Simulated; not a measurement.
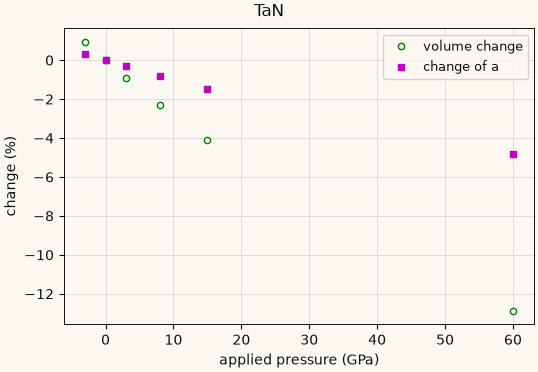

The figure shows the volume change and change of a against applied pressure for TaN, space group P-62m (No. 189).

Cell as given: a = 5.200 Å, b = 5.200 Å, c = 2.910 Å, α = 90.00°, β = 90.00°, γ = 120.00°; 6 atoms.

How it was computed, with an electronic-structure code: volume, enthalpy and cell of a crystal along a series of hydrostatic pressures at zero temperature, keeping its symmetry; changes are against the given cell; the k mesh follows the cell and the gap; plane waves with PAW datasets, Γ-centred k mesh. Level: r2SCAN, no spin polarisation.

- wave cutoff: 500 eV
- occupations: Gaussian
- k mesh at zero pressure: 12×12×12
- smearing width at zero pressure: 0.1 eV

The change of b equals the change of a.

The point at applied pressure 30 GPa is left out of the plot. What does the calculation give there?

```
applied pressure (GPa)  volume change (%)  change of a (%)
                    30              -7.53            -2.74
```

Timing: 7 timed runs behind this (inputs of 6 atoms) needed 2.1 to 2.9 min of wall time each (median 2.3 min), on one thread of Intel Xeon 6975P-C (Granite Rapids). For example: r2SCAN cell relaxation, 2.3 min. The hosts were shared with other jobs. The program was a development build.
